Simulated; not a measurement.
Single-point calculation of HfO2

HfO2 (C2/m, 6 atoms in the cell), computed with DFT, PBE, plane waves, PAW, no spin polarisation.

The structure derives from an entry of the Crystallography Open Database. Some settings of this run were made unusual or wrong on purpose.

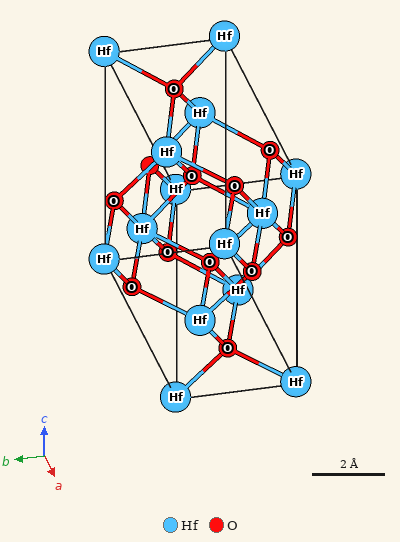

Figure 1. The structure as given in the input (ball-and-stick view of the cell 2 times as large as that of the calculation, set on its symmetry axes, seen at an oblique angle). An atom can appear more than once, as a periodic image.

## Outcome

```json
{"quantity": "outcome", "value": "converged"}
{"quantity": "space group (tolerance 0.01 Å)", "value": "C2/m (12)"}
{"quantity": "electrons treated", "value": "76"}
{"quantity": "free energy", "value": "−33722.7744 eV"}
{"quantity": "Fermi energy", "value": "17.593 eV"}
{"quantity": "gap on the k-point mesh", "value": "3.84 eV"}
{"quantity": "pressure", "value": "0.84 GPa"}
{"quantity": "largest force (length of the vector)", "value": "0.481 eV/Å"}
{"quantity": "hardware", "value": "2 threads of Intel Xeon @ 2.50GHz (Skylake/Cascade Lake), 189 GiB of memory available, shared host"}
{"quantity": "wall time", "value": "17 s (CPU time 32 s)"}
{"quantity": "peak memory", "value": "0.57 GiB"}
```

## Remarks

A setting was made wrong on purpose: a mesh that breaks the symmetry (`kpoints.mp_grid.grid`). It hardly changed the energy here: the run converged to that of the sound run within 1 meV per atom. Warnings of the run: the k-point mesh lowers the symmetry that the run can use.

## The input
```yaml
crystal:
  lattice:
    - [0.0, -2.5488057612, -2.5488057612]
    - [-2.5488057612, 0.0, -2.5488057612]
    - [2.5488057612, 2.5488057612, -5.0976115224]
  atoms:
    - { symbol: Hf, position: [0.0160173337, 0.0160173337, -2.864e-07] }
    - { symbol: Hf, position: [0.4839826663, 0.4839826663, 0.5000002864] }
    - { symbol: O, position: [0.1234263462, 0.1234263462, 0.6250001657] }
    - { symbol: O, position: [0.6265736538, 0.6265736538, 0.1249998343] }
    - { symbol: O, position: [0.3765736538, 0.3765736538, 0.8749998343] }
    - { symbol: O, position: [0.8734263462, 0.8734263462, 0.3750001657] }
basis:
  ecutwfc: 420
kpoints:
  mp_grid: { grid: [6, 5, 9] }
hamiltonian:
  xc: pbe
scf:
  occupations: { method: gaussian, width: 0.05 }
  max_iter: 100
output:
  forces: true
  eigenvalues: true
  stress: true
```

Launch command:
```bash
dft run input.yaml --threads 2 --pin off --max-ram 5120MiB --backend cpu --events-out ev --progress --plain --runs-dir out
```

## Output
```
Warning: crystal.symmetry: narrowed to the stabiliser of the k-point mesh — unitary ops 4 → 2; excluded 2 operations that carry a point of the 6×5×9 mesh (shift [0, 0, 0]) off the mesh (the run samples exactly the mesh kpoints.mp_grid names, as under crystal.symmetry.detect: false, and its converged state has the mesh's symmetry, not the crystal's; ε∞, the Born charges and the force constants of a linear response (`dielectric:` by the response, `phonons.method: dfpt`) are averaged over those of the crystal's operations that the state keeps within a tolerance, where `mesh_tensors`, `unaveraged_element` or `gamma_mean_max_change_ev_ang2` stands beside them; a row that `dielectric.field_direction` solves alone is averaged likewise, with nothing beside; a Γ-centred mesh of equal divisions is mapped onto itself by every operation and keeps the whole group, as does a half-shifted one under kpoints.further_shifts: images)
Engine: dft, x86_64-unknown-linux-gnu
Pseudopotentials: kind: paw
Pseudopotential: Hf, paw, valence charge 26, recommended cutoff 420 eV (normal), Hf.paw
Pseudopotential: O, paw, valence charge 6, recommended cutoff 420 eV (normal), O.paw
Functional definition: PBE
  parameter kappa = 0.804
  parameter beta = 0.06672455060314922
  exchange = pbe_x(kappa = kappa, mu = beta*pi^2/3)
  correlation = pbe_c(beta = beta)
Crystal: 6 atoms, lattice volume = 66.232 Å³
Basis set: ecut = 420 eV, 1273 PW (Γ), exchange–correlation on 50×50×90 points (8 copies of the dense FFT grid, shifted against one another)
Bands: 46, of which v1, the nominal top of the filled ones, is band 38 counted from 1 (37 counted from 0)
Symmetry: 2 space group operations
k-points: 136 of 270
Non-local potential: Hf, projectors of the file, l = 0: 3, l = 1: 2, l = 2: 2, l = 3: 3
Non-local potential: O, projectors of the file, l = 0: 2, l = 1: 2, l = 2: 1
PAW form: soft (Blöchl's): semilocal exchange-correlation on the pseudo side does not see the compensation charge
PAW one-centre angular grid: Hf, 590 points (default); XC on 64 Gauss nodes
PAW one-centre angular grid: O, 110 points (default); XC on 64 Gauss nodes
Initial density: superposition of atomic densities (neutral atoms: chi_scale 0, normalization atom), corrected by the library's trained network
Initial wavefunctions: pseudopotential atomic-orbital guess
Functional: x = pbe(κ = 0.804, μ = 0.2195149727645171), c = pbe(β = 0.06672455060314922)
SCF iter   1: F=—  HF=-33722.772735 eV  |F-HF|=—  |Δ(HF+E_count)|=         —  Δρ=2.40e-3  dr2=2.41e-3  ethr=1.77e-3  ⟨swp⟩=5.8  Hψ=19967  notcnv=0
preconditioner: auto → Resta (q_TF=auto, 2.792 Å⁻¹)  ε∞=5.5  [insulator: Δε(μ)=3.855 eV  Ē_g=18.178 eV  σ=0.050 eV  W_gap=1.00  n_scr=28 (ndim 8)  ℏωp=38.7 eV  f_vac=0.066  D(μ)=0.00/eV (n_scr^D=0)  ε∞_Penn≈5.5]
SCF iter   2: F=—  HF=-33722.773622 eV  |F-HF|=—  |Δ(HF+E_count)|=   8.87e-4  Δρ=1.11e-3  dr2=3.91e-4  ethr=3.17e-6  ⟨swp⟩=2.0  Hψ=11728  notcnv=0
SCF iter   3: F=—  HF=-33722.774112 eV  |F-HF|=—  |Δ(HF+E_count)|=   4.91e-4  Δρ=6.32e-4  dr2=1.77e-4  ethr=5.14e-7  ⟨swp⟩=3.0  Hψ=11407  notcnv=0
automatic band count: iteration 3 solves 44 bands in place of 46: the levels show a gap, and the empty bands left out lie too high to hold charge; the band table lists the bands solved (type scf.n_extra_bands for more)
SCF iter   4: F=—  HF=-33722.774420 eV  |F-HF|=—  |Δ(HF+E_count)|=   3.08e-4  Δρ=1.49e-4  dr2=1.94e-5  ethr=2.33e-7  ⟨swp⟩=2.0  Hψ=10565  notcnv=0
SCF iter   5: F=—  HF=-33722.774379 eV  |F-HF|=—  |Δ(HF+E_count)|=   4.12e-5  Δρ=9.55e-5  dr2=5.07e-6  ethr=2.55e-8  ⟨swp⟩=2.0  Hψ=10585  notcnv=0
SCF iter   6: F=—  HF=-33722.774388 eV  |F-HF|=—  |Δ(HF+E_count)|=   8.67e-6  Δρ=2.39e-5  dr2=4.76e-7  ethr=6.67e-9  ⟨swp⟩=2.0  Hψ=9488  notcnv=0
SCF iter   7: F=-33722.774388 eV  HF=-33722.774388 eV  |F-HF|=1.25e-8  |Δ(HF+E_count)|=   7.02e-7  Δρ=4.17e-6  dr2=8.09e-9  ethr=1.32e-10  ⟨swp⟩=8.1  Hψ=28311  notcnv=0
SCF 1 converged in 7 iterations: F = -33722.774388 eV  dr2 = 8.09e-9
  greatest PAW one-centre occupation: 0.999 electrons in one spin orbital (limit 2), on the Hf atom at site 1 (counted from 0), in its partial waves of l = 3
SCF converged after 7 iterations
Free energy (F): -33722.774388 eV
Harris-Foulkes:  -33722.774388 eV  (|F-HF|=1.25e-8)
Internal energy: -33722.774388 eV  (E = F + TS)
E sigma→0 (E₀):  -33722.774388 eV
Fermi energy:    17.593017 eV
--- Per-component energies (eV) ---
  E_band       = 80.817439
  E_kinetic    = 1542.226330
  E_local      = -11577.130627  (includes V_loc(G=0)·N_el)
  E_nonlocal   = -2294.766658
  E_hartree    = 5304.384765
  E_xc         = -895.322628
  E_vxc        = -909.400088  (∫ρ·V_xc dr)
  E_paw        = -14485.035820  (= ΣΔE_a)
  E_vpaw       = 2711.110316  (= ΣTr[D̂ρ^β])
  E_aug_tail   = 0.010013  (compensation charges beyond the density's cutoff)
  E_ewald      = -11317.139763
  E_smearing   = -0.000000  (= −TS)
  E_closure    = 0.000000  (closes the sum)
  Σ components = -33722.774388   (vs F -33722.774388, Δ=0.00e0)
--- Forces (eV/Å), atoms counted from 1 ---
  atom   1  Hf     0.20381562     0.20380257     0.38450321
  atom   2  Hf    -0.20381562    -0.20380257    -0.38450321
  atom   3  O      0.06534207     0.06533507     0.02526632
  atom   4  O      0.04958614     0.04947218     0.01278199
  atom   5  O     -0.06534207    -0.06533507    -0.02526632
  atom   6  O     -0.04958614    -0.04947218    -0.01278199
  max |Σ_I F_I| component: 6.94e-18 eV/Å
--- Stress (GPa, compression-positive) ---
        0.912919       0.338033       0.505097
        0.338033       0.912231       0.505899
        0.505097       0.505899       0.680402
  P = ⅓ Tr σ = 0.8352 GPa (8.352 kbar)
--- Band table (eV; the first three rows and the last of 136) ---
  k-point 0: bands = ["-45.3614", "-45.3481", "-14.3143", "-13.9502", "-13.9435", "-13.9062", "-13.8964", "-13.8934", "-2.9492", "-1.7460", "-0.7723", "-0.1989", "4.7436", "4.7438", "4.7446", "4.7532", "4.7538", "4.7752", "4.7868", "4.7868", "4.8062", "4.8063", "4.8076", "4.8085", "4.8275", "5.0044", "10.4226", "10.4435", "10.4505", "11.4598", "11.4832", "12.6517", "13.0283", "13.8649", "13.8786", "15.0282", "15.0640", "15.1047", "19.6264", "19.6349", "20.3315", "20.3952", "21.3624", "22.5671"]
  k-point 1: bands = ["-45.3610", "-45.3485", "-14.3026", "-13.9503", "-13.9423", "-13.9076", "-13.9053", "-13.8977", "-2.9085", "-1.7665", "-0.7772", "-0.2270", "4.7442", "4.7445", "4.7452", "4.7536", "4.7542", "4.7751", "4.7865", "4.7866", "4.8050", "4.8053", "4.8076", "4.8084", "4.8288", "4.9949", "10.4711", "10.4737", "10.5185", "11.4324", "11.4553", "12.7119", "12.9623", "13.8773", "13.8911", "14.9444", "15.0082", "15.0358", "19.6844", "19.6948", "20.3517", "20.4130", "21.5008", "22.5176"]
  k-point 2: bands = ["-45.3599", "-45.3496", "-14.2685", "-13.9599", "-13.9388", "-13.9317", "-13.9100", "-13.9012", "-2.7911", "-1.8378", "-0.7768", "-0.3055", "4.7460", "4.7464", "4.7470", "4.7545", "4.7553", "4.7735", "4.7861", "4.7862", "4.8021", "4.8023", "4.8077", "4.8084", "4.8346", "4.9697", "10.5612", "10.5620", "10.7592", "11.3508", "11.3733", "12.7558", "12.8983", "13.9215", "13.9350", "14.6916", "14.8572", "14.8748", "19.8365", "19.8524", "20.3960", "20.4518", "21.8670", "22.4577"]
  k-point 135: bands = ["-45.3477", "-45.3446", "-14.3108", "-14.3005", "-14.0302", "-14.0149", "-13.9703", "-13.9531", "-1.6738", "-1.2367", "-0.9920", "-0.7910", "4.7544", "4.7560", "4.7642", "4.7664", "4.7738", "4.7771", "4.7800", "4.7817", "4.7836", "4.7867", "4.7877", "4.8041", "4.8152", "4.8222", "9.5485", "11.2572", "11.5369", "12.0832", "12.1736", "12.2465", "13.4273", "13.8622", "14.0100", "14.1616", "14.3459", "15.4498", "19.6817", "20.3185", "20.4281", "21.1083", "22.4049", "22.6574"]
```
